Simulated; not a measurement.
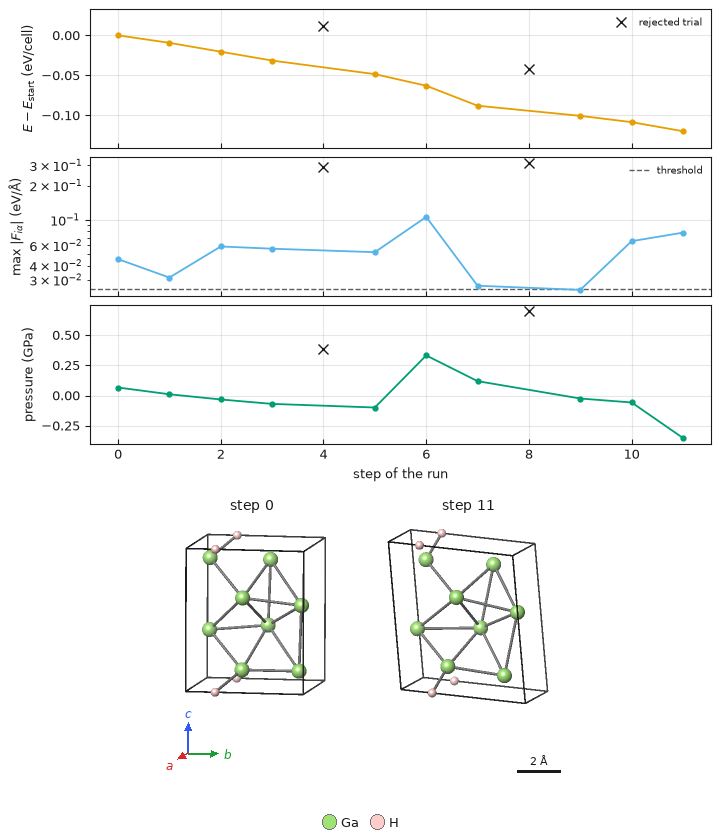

First and last geometry of a relaxation of a crystal of Ga$_{8}$H (set up in P-1), with the history of the run. Style: ball-and-stick. Shown: the cell of the calculation, reduced to other axes, slightly off an axis. Lengths and directions refer to the drawn axes.

Case: 1 H put on empty site 2 of 4 host cells, relaxed.

Theory: DFT PBE, scalar-relativistic, plane waves, PAW. Set-up: plane-wave cutoff 420 eV; k-point mesh 6 × 12 × 6; occupations gaussian; smearing width 0.1 eV; no spin polarisation; cell and atoms relaxed; force threshold 0.025 eV/Å; at most 70 steps.

**Read the history and describe the run.**

The run was cut off at its time limit before the relaxation converged, so the last structure is only a point on the way. The energy falls by 0.120 eV per cell of the calculation in 9 accepted moves (11 points after the start). Largest force component: 0.045 eV/Å at the start, 0.078 eV/Å at the end. The pressure goes from 0.07 to −0.35 GPa. The line search rejected the trial steps at points 4, 8 of the run, counted from 0. The largest moves relative to the cell, 0.70 Å, are those of Ga atoms. H stays in place. The volume changes by +2.5 %, with a 4.402 → 4.192 Å (−4.8 %), b 5.562 → 5.914 Å (+6.3 %), c 6.816 → 7.060 Å (+3.6 %), α 91.9° → 101.7°, β 90.7° → 89.1°, γ 107.3° → 107.6°. Near-neighbour distances that change, for instance: Ga–Ga 2.946 → 2.676 Å, Ga–Ga 2.802 → 3.002 Å, Ga–H 1.970 → 1.774 Å, Ga–Ga 2.858 → 2.676 Å. Among the angles between lasting bonds that change: Ga–Ga–Ga 66.1° → 100.7°, Ga–Ga–Ga 117.3° → 89.6°, Ga–Ga–Ga 71.7° → 90.6°. The space group stays P-1 (No. 2).

Run time: the PBE cell relaxation behind this (9 atoms in its input) was stopped at its time limit after 8.4 min of wall time on 2 threads of Intel Xeon 6975P-C (Granite Rapids), with a peak memory of 1.7 GiB. Command: `dft run input.yaml --threads 2 --pin off --max-ram 5120MiB --backend cpu --events-out ev --progress --plain --runs-dir out`. The machine was shared, and the program was a development build.
